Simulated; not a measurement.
```
Ir Zr O
1.0
    -5.11583   -5.11583    0.00000
    -5.11583    0.00000   -5.11583
     0.00000   -5.11583   -5.11583
Ir Zr O
1 7 16
Direct
  0.47048 0.47459 0.02749
  0.99452 0.50397 0.99769
  0.49980 0.99867 0.99769
  0.00250 0.00653 0.99561
  0.50717 0.51145 0.49059
  0.99464 0.50389 0.50405
  0.49971 0.99888 0.50396
  0.99317 0.99740 0.50507
  0.40220 0.40640 0.35002
  0.86927 0.33861 0.39568
  0.33441 0.87351 0.39558
  0.89869 0.90291 0.34990
  0.40271 0.40686 0.84099
  0.81526 0.37804 0.90302
  0.37383 0.81931 0.90317
  0.89826 0.90255 0.84918
  0.15089 0.15506 0.06489
  0.59307 0.11761 0.14468
  0.11339 0.59722 0.14475
  0.65830 0.66242 0.13022
  0.15041 0.15453 0.62863
  0.59485 0.10712 0.64907
  0.10295 0.59912 0.64905
  0.65872 0.66297 0.54769
```

Spin-polarised.

Theory: DFT PBE, scalar-relativistic, plane waves, PAW.

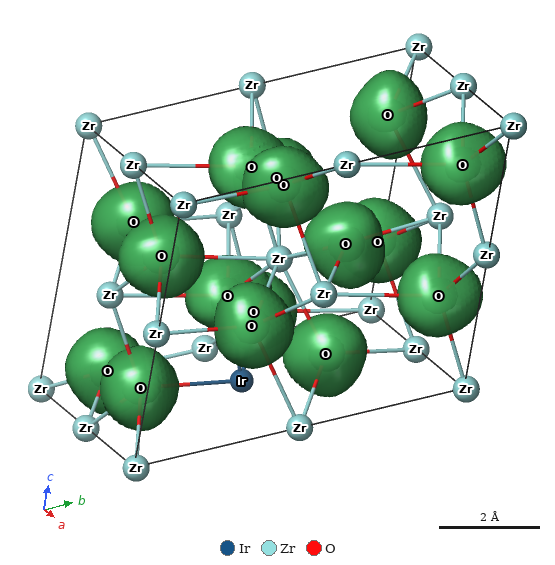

Zr7IrO16 (cell with a defect). Isosurface of the electron localisation function at 0.7 (green), seen slightly off an axis. Only the valence region is drawn (cores and ρ < 0.01 e/Å³ removed). Sticks mark near contacts.

Core electrons are frozen (PAW), and the valence fields are smoothed inside the atomic spheres.

**Describe the localisation domains.**

At this value the surface marks out 16 regions wrapped around O (the valence shell of each), counted in one cell of 24 atoms. Regions shared between cells count once.

Values along some short contacts:
Ir–O (1.97 Å): the ELF peaks at about 0.80 in the valence shell of O, 0.6 Å from its nucleus, and is about 0.25 at the midpoint: no localised pair shows between them. Zr–O (2.02 Å): the ELF peaks at about 0.85 in the valence shell of O, 0.6 Å from its nucleus, and drops to about 0.25 between the two atoms: no localised pair shows between them.

**Does the calculation make it a metal, or give it a gap?**

It is gapped, with a Kohn–Sham gap of 0.77 eV at the computed k-points (the band edges may lie off the mesh, which would make the gap smaller).

Time and hardware: the PBE relaxation behind this (24 atoms in its input) took 85 s of wall time on 4 threads of Intel Xeon 6975P-C (Granite Rapids), with a peak memory of 1.3 GiB. The command was `dft run input.yaml --threads 4 --pin off --max-ram 10240MiB --backend cpu --events-out ev --progress --plain --runs-dir out`. The host was shared, so the time is rough. The program was a development build.
